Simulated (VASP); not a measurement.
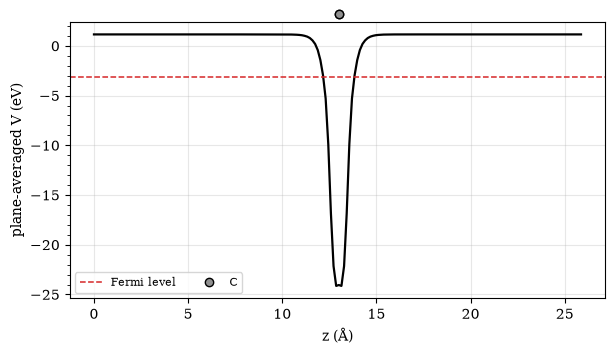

The picture shows: C (slab). Plane average of the electrostatic potential energy of an electron across the slab. Circles mark the heights of the atoms.

These are results of Kohn-Sham DFT of a periodic cell, PBE with D3(BJ), VASP PAW PBE potentials, recommended (VASP 6.6.1), not measurements.

Core electrons are frozen (PAW), and the valence fields are smoothed inside the atomic spheres.

How far above the Fermi level of the calculation is the vacuum level?

4.2 eV.

How thick is the slab, and how wide the vacuum?

The outermost nuclei are 0.0 Å apart, in 1 atomic plane; the empty part of the cell is 26.0 Å wide.

Run time: the PBE+D3(BJ) single point behind this (2 atoms in its input) needed 40 s on one MPI rank of Intel Xeon 6975P-C (Granite Rapids). The host was shared with other jobs, which can slow a run.
